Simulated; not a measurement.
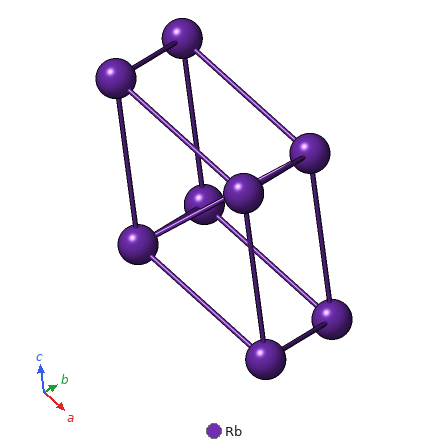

System: Rb, space group Im-3m (No. 229). The picture shows the cell.

Structure:
```yaml
crystal:
  lattice:
    - [-2.80600, 2.80600, 2.80600]
    - [2.80600, -2.80600, 2.80600]
    - [2.80600, 2.80600, -2.80600]
  atoms:
    - { symbol: Rb, position: [0.00000, 0.00000, 0.00000] }
```

Calculation: biaxial strain in the xy plane and strain along z of a crystal, fractional coordinates fixed, by plane-wave density functional theory with PAW datasets, free energies less that of the undisturbed cell, pressure positive in compression. Level: PBE, no spin polarisation.

```
       setting                   value
   wave cutoff                  420 eV
        k mesh                12×12×12
   occupations                Gaussian
smearing width                 0.15 eV
       k shift  (0, 0, 0) (mesh steps)
         start                as given
```

Describe the result: the map of the energy change and pressure over strain zz and strain xx = yy. The grid: strain zz −0.03, −0.015, 0, 0.015, 0.03 ; strain xx = yy −0.03, −0.015, 0, 0.015, 0.03.

At the origin a neighbouring grid point lies 0.79 meV/atom lower, so the given structure isn't at the minimum of this landscape. The energy change is least, −0.79 meV/atom, at strain zz of 0 and strain xx = yy of 0.015, and largest, 12.04 meV/atom, at strain zz of −0.03 and strain xx = yy of −0.03. Near the origin the softest direction lies along strain zz, turned by about 26° so that strain xx = yy takes the opposite sign; the curvature across the valley is 36.8 times that along it. The pressure is least, −0.14 GPa, at strain zz of 0.03 and strain xx = yy of 0.03, and largest, 0.43 GPa, at strain zz of −0.03 and strain xx = yy of −0.03.

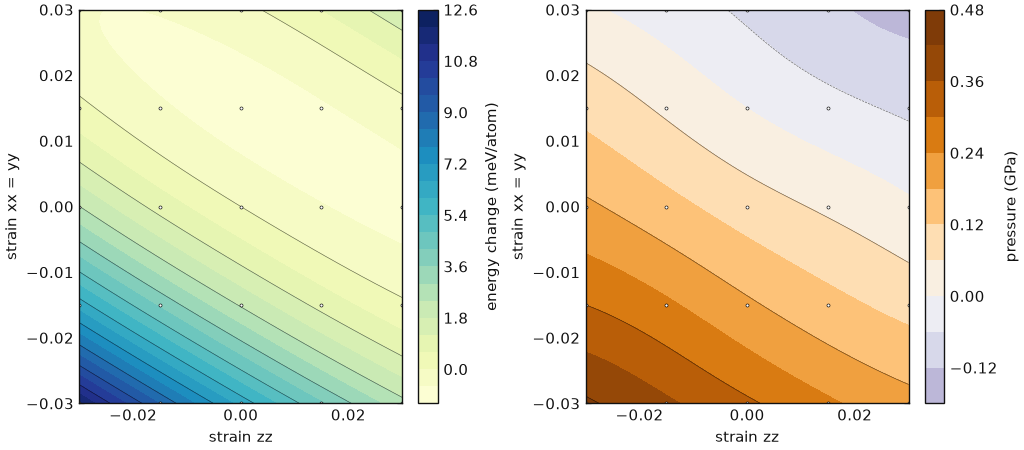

Caveats: reference crystal is not relaxed.

Timing: 24 of the runs behind this (PBE single point) needed 3.3 to 11 s of wall time each (median 7.8 s), on one thread of Arm Neoverse V1. Launch command: `dft run input.yaml --threads 1 --pin off --max-ram 2560MiB --backend cpu --events-out ev --progress --plain --runs-dir out`. The hosts were shared, and the program was a development build.
